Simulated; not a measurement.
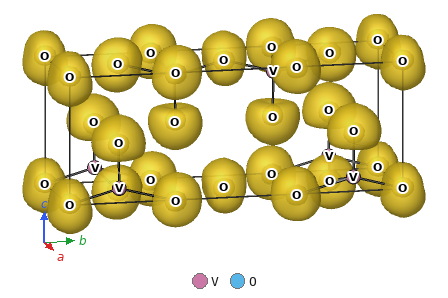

Figure. V$_{2}$O$_{5}$. Isosurface of the ELF at 0.7 (yellow), seen slightly off an axis. Core shells and regions of very low density are left out. Sticks mark near contacts.

Space group Pmmn; computed without spin polarisation.

All numbers below come from DFT r2SCAN, scalar-relativistic, plane waves, PAW.

In a PAW calculation such maps are meaningful between the atoms, not at the nuclei.

**What do the ELF domains correspond to?**

The ELF exceeds this value in ten regions wrapped around O (the valence shell of each), counted in one cell of 14 atoms. Regions shared between cells count once. Profiles from the grid: V–O (1.57 Å): the ELF peaks at about 0.75 in the valence shell of O, 0.5 Å from its nucleus, and is about 0.35 at the midpoint. V–O (1.77 Å): the ELF peaks at about 0.80 in the valence shell of O, 0.6 Å from its nucleus, and is about 0.25 at the midpoint: no localised pair shows between them.

**Does the calculation give a band gap?**

It is gapped, with a Kohn–Sham gap of 2.2 eV on the k-point mesh (the band edges may lie off the mesh, which would make the gap smaller).

Timing: the r2SCAN cell relaxation behind this (14 atoms in its input) took 1.7 min of wall time on 8 threads of Arm Neoverse V1, with a peak memory of 1.8 GiB. The command was `dft run input.yaml --threads 8 --pin off --max-ram 22528MiB --backend cpu --events-out ev --progress --plain --runs-dir out`. The host was shared, so the time is rough. The program was a development build.
